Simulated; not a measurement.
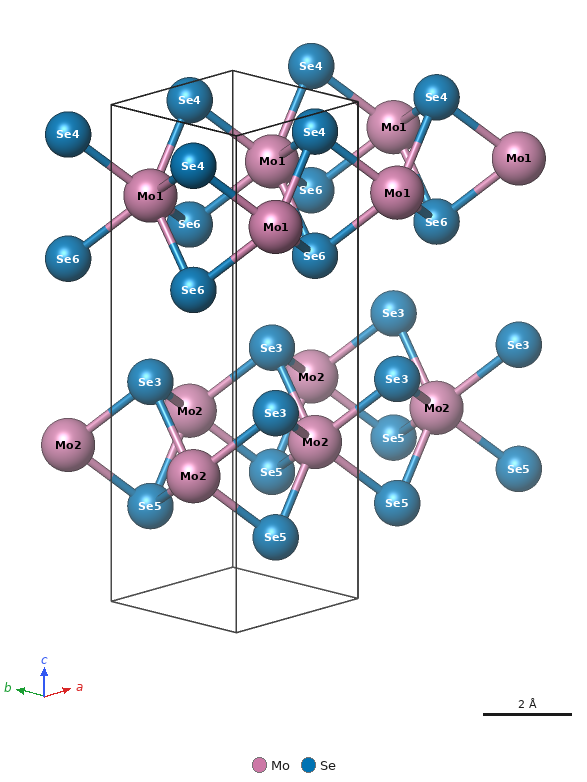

**Figure 1.** The structure as given in the input (ball-and-stick view of the cell of the calculation, repeated 3 × 2 × 1, seen at an oblique angle; atoms are numbered from 1 in the order of the input). An atom can appear more than once, as a periodic image.

# MoSe2: one change and its effect

System: MoSe2 (6 atoms in the cell).
Method of the first run: Kohn-Sham DFT of a periodic cell, LDA, built-in PAW, no spin polarisation.

The structure derives from an entry of the Crystallography Open Database. Text and figures count atoms from 1; the logs count them from 0 in places.

## Input file, the first run
```yaml
crystal:
  lattice:
    - [3.265932221, 0.0, 0.0]
    - [-1.6329661105, 2.8283802704, 0.0]
    - [0.0, 0.0, 12.8134202101]
  atoms:
    - { symbol: Mo, position: [0.6666666667, 0.3333333333, 0.75] }
    - { symbol: Mo, position: [0.3333333333, 0.6666666667, 0.25] }
    - { symbol: Se, position: [0.6666666667, 0.3333333333, 0.375] }
    - { symbol: Se, position: [0.3333333333, 0.6666666667, 0.875] }
    - { symbol: Se, position: [0.6666666667, 0.3333333333, 0.125] }
    - { symbol: Se, position: [0.3333333333, 0.6666666667, 0.625] }
hamiltonian:
  xc: lda
  pseudopotentials: { kind: paw }
kpoints:
  mp_grid: { grid: [9, 9, 2] }
scf:
  occupations: { method: fermi_dirac, width: 0.05 }
output:
  forces: true
  stress: true
  eigenvalues: true
```

Launched with:
```bash
dft run input.yaml --threads 2 --pin off --max-ram 5632MiB --backend cpu --events-out ev --progress --plain --runs-dir out
```

Hardware: 2 threads of Intel Xeon @ 2.50GHz (Skylake/Cascade Lake), 32 GiB of memory available, shared host.

## Output, shortened to warnings, some set-up lines, iterations and results (the first run)
```
Basis set: ecut = 420 eV, 2347 PW (Γ)
Symmetry: 24 space group operations
k-points: 24 of 162
Initial density: superposition of atomic densities (neutral atoms: chi_scale 0, normalization atom), corrected by the library's trained network
[...]
SCF iter   1: F=—  HF=-31223.026695 eV  |F-HF|=—  |Δ(HF+E_count)|=         —  Δρ=7.32e-3  dr2=3.19e-2  ethr=1.77e-3  ⟨swp⟩=6.2  Hψ=4736  notcnv=0  defer=1
SCF iter   2: F=—  HF=-31223.026498 eV  |F-HF|=—  |Δ(HF+E_count)|=   1.96e-4  Δρ=3.81e-3  dr2=6.84e-3  ethr=3.47e-5  ⟨swp⟩=2.0  Hψ=1921  notcnv=0  defer=8
SCF iter   3: F=—  HF=-31223.026693 eV  |F-HF|=—  |Δ(HF+E_count)|=   1.95e-4  Δρ=1.91e-3  dr2=1.76e-3  ethr=7.43e-6  ⟨swp⟩=2.7  Hψ=1791  notcnv=0  defer=2
SCF iter   4: F=—  HF=-31223.026813 eV  |F-HF|=—  |Δ(HF+E_count)|=   1.20e-4  Δρ=2.13e-4  dr2=4.37e-5  ethr=1.92e-6  ⟨swp⟩=2.0  Hψ=1676  notcnv=0  defer=2
SCF iter   5: F=—  HF=-31223.026804 eV  |F-HF|=—  |Δ(HF+E_count)|=   9.57e-6  Δρ=9.27e-5  dr2=1.56e-5  ethr=4.75e-8  ⟨swp⟩=2.0  Hψ=2352  notcnv=0  defer=2
SCF iter   6: F=—  HF=-31223.026803 eV  |F-HF|=—  |Δ(HF+E_count)|=   8.19e-7  Δρ=2.89e-5  dr2=1.73e-6  ethr=1.69e-8  ⟨swp⟩=3.0  Hψ=2486  notcnv=0  defer=2
SCF iter   7: F=—  HF=-31223.026803 eV  |F-HF|=—  |Δ(HF+E_count)|=   1.54e-7  Δρ=6.49e-6  dr2=1.15e-7  ethr=1.88e-9  ⟨swp⟩=2.0  Hψ=1541  notcnv=0  defer=2
SCF iter   8: F=-31223.026803 eV  HF=-31223.026803 eV  |F-HF|=5.86e-10  |Δ(HF+E_count)|=   2.46e-8  Δρ=1.31e-6  dr2=3.11e-9  ethr=1.09e-10  ⟨swp⟩=7.9  Hψ=4425  notcnv=0
SCF 1 converged in 8 iterations: F = -31223.026803 eV  dr2 = 3.11e-9
SCF converged after 8 iterations
Free energy (F): -31223.026803 eV
Harris-Foulkes:  -31223.026803 eV  (|F-HF|=5.86e-10)
Internal energy: -31223.026794 eV  (E = F + TS)
E sigma→0 (E₀):  -31223.026799 eV
Entropy (-TS):   -0.000009 eV (-0.002 meV/atom)
Fermi energy:    13.028884 eV
--- Per-component energies (eV) ---
  E_band       = -1630.828292
  E_kinetic    = 1371.018210
  E_local      = -12092.872876  (includes V_loc(G=0)·N_el)
  E_nonlocal   = -2059.067417
  E_hartree    = 5725.290532
  E_xc         = -784.917436
  E_vxc        = -858.678752  (∫ρ·V_xc dr)
  E_paw        = -13487.446625  (= ΣΔE_a)
  E_vpaw       = 558.190849  (= ΣTr[D̂ρ^β])
  E_aug_tail   = -0.002385  (compensation charges beyond the density's cutoff)
  E_ewald      = -9904.843878
  E_core_change = 9.815082  (= ΣΔE_core)
  E_smearing   = -0.000009  (= −TS)
  E_closure    = -0.000000  (closes the sum)
  Σ components = -31223.026803   (vs F -31223.026803, Δ=0.00e0)
--- Forces (eV/Å), atoms counted from 1 ---
  atom   1  Mo     0.00000000     0.00000000     0.00000000
  atom   2  Mo    -0.00000000    -0.00000000     0.00000000
  atom   3  Se    -0.00000000    -0.00000000     0.93401780
  atom   4  Se    -0.00000000     0.00000000     0.93401780
  atom   5  Se     0.00000000    -0.00000000    -0.93401780
  atom   6  Se     0.00000000     0.00000000    -0.93401780
  max |Σ_I F_I| component: 1.11e-16 eV/Å
--- Stress (GPa, compression-positive) ---
        1.586770       0.000000       0.000000
        0.000000       1.586770      -0.000000
        0.000000      -0.000000       7.313116
  P = ⅓ Tr σ = 3.4956 GPa (34.956 kbar)
```

The second run used a changed input.

## The two runs side by side

| quantity | the first run | the second run |
| --- | --- | --- |
| outcome | converged | converged |
| free energy per atom (eV) | −5203.8378 | −5298.6791 |
| gap on the mesh (eV) | 0.87 | 0.89 |
| pressure (GPa) | 3.50 | 11.21 |
| largest force (eV/Å) | 0.934 | 1.467 |
| SCF iterations | 8 | 7 |
| irreducible k-points | 24 | 24 |
| plane waves at Γ | 2347 | 2347 |
| wall time (shared host) | 4 s | 3.8 s |

Which change of the input explains these differences?

The change (lines with − go, lines with + come):
```diff
-  xc: lda
+  xc: pbe
```

The total energies belong to different methods, so their difference says nothing on which is more stable or more accurate. The pressure goes from 3.50 to 11.21 GPa. The largest force goes from 0.934 to 1.467 eV/Å. The functional changes from LDA to PBE. Along LDA, PBEsol, PBE and RPBE the binding weakens and the preferred volume grows, so the same cell is under more pressure with the later ones. The SCF takes 7 iterations against 8.

## Output, shortened to warnings, some set-up lines, iterations and results (the second run)
```
Basis set: ecut = 420 eV, 2347 PW (Γ), exchange–correlation on 48×48×180 points (8 copies of the dense FFT grid, shifted against one another)
Symmetry: 24 space group operations
k-points: 24 of 162
Initial density: superposition of atomic densities (neutral atoms: chi_scale 0, normalization atom), corrected by the library's trained network
[...]
SCF iter   1: F=—  HF=-31792.061628 eV  |F-HF|=—  |Δ(HF+E_count)|=         —  Δρ=4.98e-3  dr2=7.74e-3  ethr=1.77e-3  ⟨swp⟩=6.2  Hψ=4740  notcnv=0  defer=1
SCF iter   2: F=—  HF=-31792.070594 eV  |F-HF|=—  |Δ(HF+E_count)|=   8.97e-3  Δρ=2.87e-3  dr2=2.42e-3  ethr=8.42e-6  ⟨swp⟩=2.0  Hψ=2053  notcnv=0  defer=9
SCF iter   3: F=—  HF=-31792.074640 eV  |F-HF|=—  |Δ(HF+E_count)|=   4.05e-3  Δρ=9.32e-4  dr2=1.59e-3  ethr=2.64e-6  ⟨swp⟩=2.2  Hψ=1816  notcnv=0  defer=3
SCF iter   4: F=—  HF=-31792.074626 eV  |F-HF|=—  |Δ(HF+E_count)|=   1.41e-5  Δρ=1.14e-4  dr2=9.50e-6  ethr=1.73e-6  ⟨swp⟩=2.2  Hψ=1606  notcnv=0  defer=3
SCF iter   5: F=—  HF=-31792.074626 eV  |F-HF|=—  |Δ(HF+E_count)|=   4.25e-7  Δρ=3.76e-5  dr2=1.80e-6  ethr=1.03e-8  ⟨swp⟩=2.3  Hψ=2139  notcnv=0  defer=3
SCF iter   6: F=—  HF=-31792.074627 eV  |F-HF|=—  |Δ(HF+E_count)|=   1.44e-6  Δρ=9.55e-6  dr2=2.85e-7  ethr=1.95e-9  ⟨swp⟩=2.0  Hψ=1706  notcnv=0  defer=3
SCF iter   7: F=-31792.074627 eV  HF=-31792.074627 eV  |F-HF|=5.69e-9  |Δ(HF+E_count)|=   1.12e-7  Δρ=2.73e-6  dr2=1.52e-8  ethr=1.09e-10  ⟨swp⟩=8.2  Hψ=5153  notcnv=0
SCF 1 converged in 7 iterations: F = -31792.074627 eV  dr2 = 1.52e-8
SCF converged after 7 iterations
Free energy (F): -31792.074627 eV
Harris-Foulkes:  -31792.074627 eV  (|F-HF|=5.69e-9)
Internal energy: -31792.074621 eV  (E = F + TS)
E sigma→0 (E₀):  -31792.074624 eV
Entropy (-TS):   -0.000006 eV (-0.001 meV/atom)
Fermi energy:    13.348122 eV
--- Per-component energies (eV) ---
  E_band       = -1598.577890
  E_kinetic    = 1369.121239
  E_local      = -12044.627157  (includes V_loc(G=0)·N_el)
  E_nonlocal   = -2095.751401
  E_hartree    = 5721.801149
  E_xc         = -789.649950
  E_vxc        = -858.648544  (∫ρ·V_xc dr)
  E_paw        = -14048.122313  (= ΣΔE_a)
  E_vpaw       = 587.736848  (= ΣTr[D̂ρ^β])
  E_aug_tail   = -0.002310  (compensation charges beyond the density's cutoff)
  E_ewald      = -9904.843878
  E_smearing   = -0.000006  (= −TS)
  E_closure    = -0.000000  (closes the sum)
  Σ components = -31792.074627   (vs F -31792.074627, Δ=0.00e0)
--- Forces (eV/Å), atoms counted from 1 ---
  atom   1  Mo     0.00000000     0.00000000     0.00000000
  atom   2  Mo    -0.00000000    -0.00000000     0.00000000
  atom   3  Se    -0.00000000    -0.00000000     1.46661694
  atom   4  Se    -0.00000000     0.00000000     1.46661694
  atom   5  Se    -0.00000000    -0.00000000    -1.46661694
  atom   6  Se    -0.00000000     0.00000000    -1.46661694
  max |Σ_I F_I| component: 6.48e-17 eV/Å
--- Stress (GPa, compression-positive) ---
        9.194324       0.000000      -0.000000
        0.000000       9.194324       0.000000
       -0.000000       0.000000      15.235493
  P = ⅓ Tr σ = 11.2080 GPa (112.080 kbar)
```

For the second run: The cell is under a pressure of 11.2 GPa at this level, so it is not at its volume of zero pressure.
